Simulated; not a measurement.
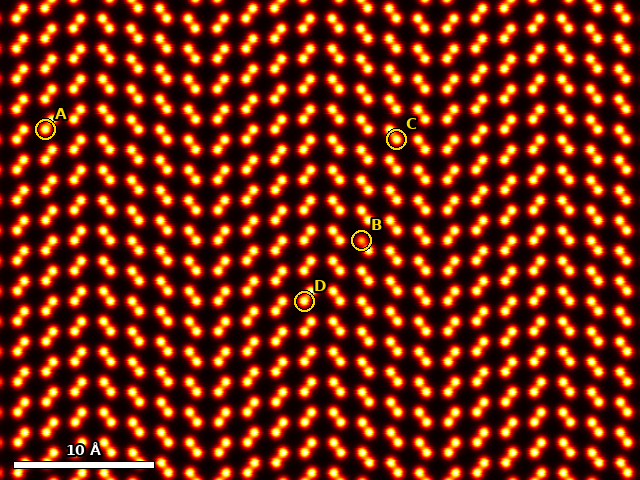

HAADF-like image of C (P6_3/mmc, No. 194) along [100]. Simulation: incoherent imaging, intensity Z^1.7 per atom, probe width 0.64 Å, thin sample. The probe carries 25 % of its weight in a tail 2.5 times as wide. A slight drift was added.

The sample is 3 repeats (7.5 Å) thick. One point defect was put into the perfect crystal, without relaxing the atoms around it. Brightness is counted from the darkest point of the image. Host structure: coordinates from a relaxation with the program, DFT r2SCAN, scalar-relativistic, plane waves, PAW.

Question: Which ringed column holds the defect, and does it scatter more or less than its equals?

Answer: B; it scatters less. The column holds 3 atoms (C) through the sample, and one C atom is missing, so its peak drops to about 65 % of that of its equals.

The r2SCAN cell relaxation behind this (16 atoms in its input) needed 30 s of wall time on one thread (processor not recorded). The program was a development build.
